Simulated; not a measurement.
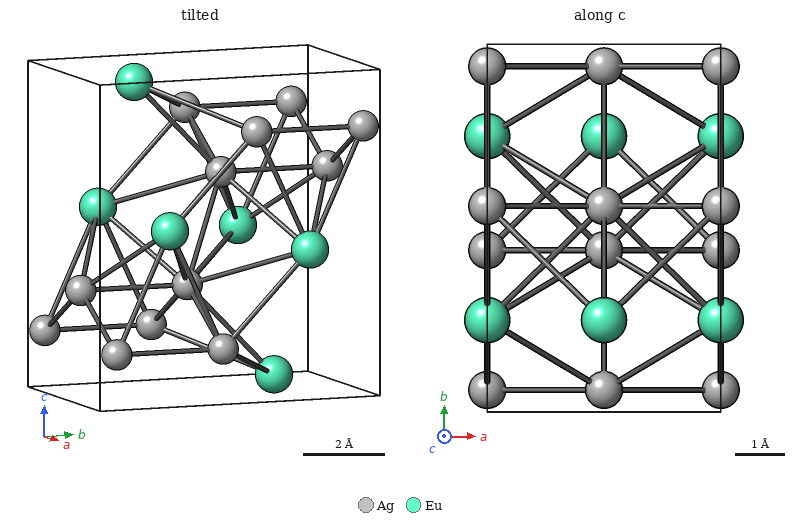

Drawn in the ball-and-stick manner and seen slightly off an axis and along the c axis. The edges of the conventional unit cell are marked. Cell: a = 4.78 Å, b = 7.53 Å, c = 8.21 Å, α = 90.00°, β = 90.00°, γ = 90.00°.

What is drawn is a structure as deposited in the Crystallography Open Database; it hasn't been relaxed. It was run through an electronic-structure code as a DFT input.

Question: State composition, symmetry and coordination.

Answer: Its composition is EuAg2. The atoms follow space group Imma (No. 74); the Bravais lattice is body-centred orthorhombic. There are 12 atoms in the cell: 4 Eu, 8 Ag. Ag bonds to six Eu and four Ag (about 3.3 to 3.5 Å to Eu, 2.7 to 2.9 Å to Ag). The Eu atoms are each bonded to twelve Ag at about 3.3 to 3.5 Å. The bonds build a three-dimensional framework.

Method used: DFT, PAW plane waves, PBE. It ran with a basis cut at 420 eV, k-points about 0.28 Å⁻¹ apart, Gaussian smearing of 0.12 eV, collinear spins.

Question: Which atoms carry magnetic moments in this run, and how do they order?

Answer: The state reached is ferromagnetic. Sizes: Eu 6.8 μB; net moment 28.3 μB in the run's cell of 12 atoms.

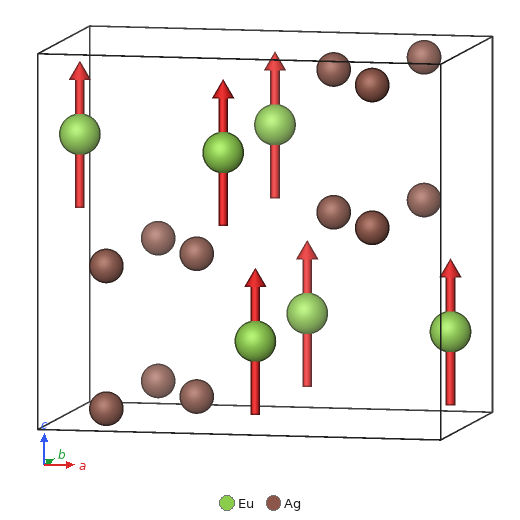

Site moments above 0.25 μB as arrows, small induced ones on non-metal atoms left out (red along the largest or up, blue against, purple across). The run's cell of 12 atoms is drawn, so axes and origin can differ from the first picture.

Question: Classify it as metallic or gapped, with the value.

Answer: A metal: bands cross the Fermi level.

Question: What are the atomic charges by Bader's partition?

Answer: Eu +1.25 e; Ag -0.63 e.

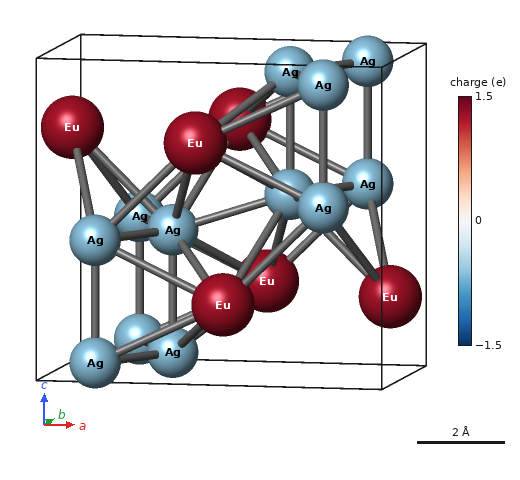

The atoms coloured by those charges. The run's cell of 12 atoms is drawn, so axes and origin can differ from the first picture.

Question: Does the calculation find this structure at rest?

Answer: No. The largest force is 0.49 eV/Å, on Ag. The pressure is 0.9 GPa. The stress isn't hydrostatic: its largest component is 2.5 GPa in size.

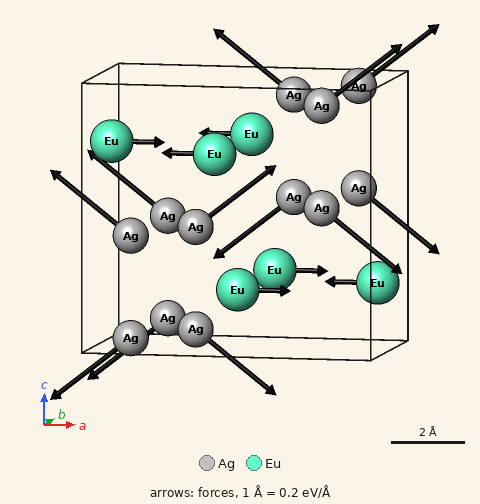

The forces as arrows. The run's cell of 12 atoms is drawn, so axes and origin can differ from the first picture.

Cost: the run behind this (12 atoms in its input) took 3.3 min (wall time) on 2 threads of Arm Neoverse V1, with a peak memory of 3 GiB. The command was `dft run input.yaml --threads 2 --pin off --max-ram 5120MiB --backend cpu --events-out ev --progress --plain --runs-dir out`. The host was shared, so the time is rough. The program was a development build.
